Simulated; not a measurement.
Read the following structure.

```
CELL_PARAMETERS angstrom
6.48164 0.00000 0.00000
-3.24082 5.61326 0.00000
0.00000 0.00000 18.95222
ATOMIC_POSITIONS crystal
Fe 0.33333 0.66667 0.33297
Fe 0.33333 0.66667 0.00037
Br 0.66728 0.97643 0.25622
Br 0.30915 0.33272 0.25622
Br 0.02357 0.69085 0.25622
Br 0.99939 0.35691 0.07712
Br 0.35752 0.00061 0.07712
Br 0.64309 0.64248 0.07712
Fe 0.00000 0.00000 0.66630
Fe 0.00000 0.00000 0.33370
Br 0.33394 0.30976 0.58955
Br 0.97582 0.66606 0.58955
Br 0.69024 0.02418 0.58955
Br 0.66606 0.69024 0.41045
Br 0.02418 0.33394 0.41045
Br 0.30976 0.97582 0.41045
Fe 0.66667 0.33333 0.99963
Fe 0.66667 0.33333 0.66703
Br 0.00061 0.64309 0.92288
Br 0.64248 0.99939 0.92288
Br 0.35691 0.35752 0.92288
Br 0.33272 0.02357 0.74378
Br 0.69085 0.66728 0.74378
Br 0.97643 0.30915 0.74378
```

Interpret the file: composition, symmetry and coordination.

It has the composition FeBr3. The structure has R-3 (No. 148) symmetry and a rhombohedral (trigonal R) lattice. Content of the cell: 6 Fe, 18 Br (Z = 6). The polyhedra are FeBr6 octahedra; they share edges. Fe is coordinated by six Br in an octahedral arrangement at 2.55 Å. Each Br atom is coordinated by two Fe in a bent arrangement at 2.55 Å. The contacts within bonding distance build FeBr3 layers parallel to (001).

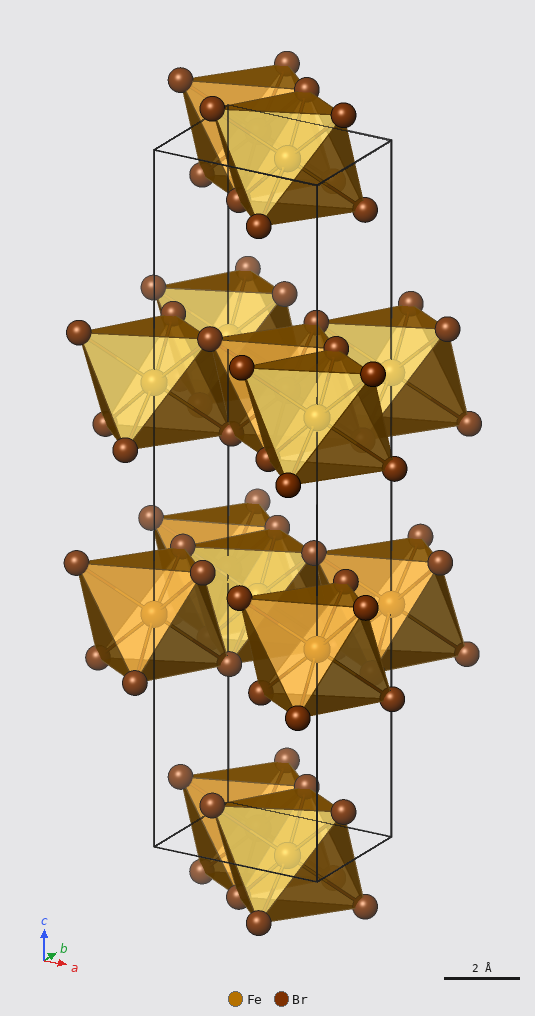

View slightly off an axis, drawn as a polyhedral model. The lines enclose the conventional unit cell; boundary atoms appear with their images. Some neighbours outside the box are added. Colours: iron orange, bromine brown.

Provenance: a structure listed in the Materials Project. Earlier steps of the study may have refined or changed the cell and positions. A calculation with the program used it as input.

Cost: the PBE single point behind this (8 atoms in its input) needed 11 s (wall time) on one thread of Intel Xeon 6975P-C (Granite Rapids), with a peak memory of 0.57 GiB. Launch command: `dft run input.yaml --threads 1 --pin off --max-ram 2560MiB --backend cpu --events-out ev --progress --plain --runs-dir out`. The host was shared with other jobs. The program was a development build.
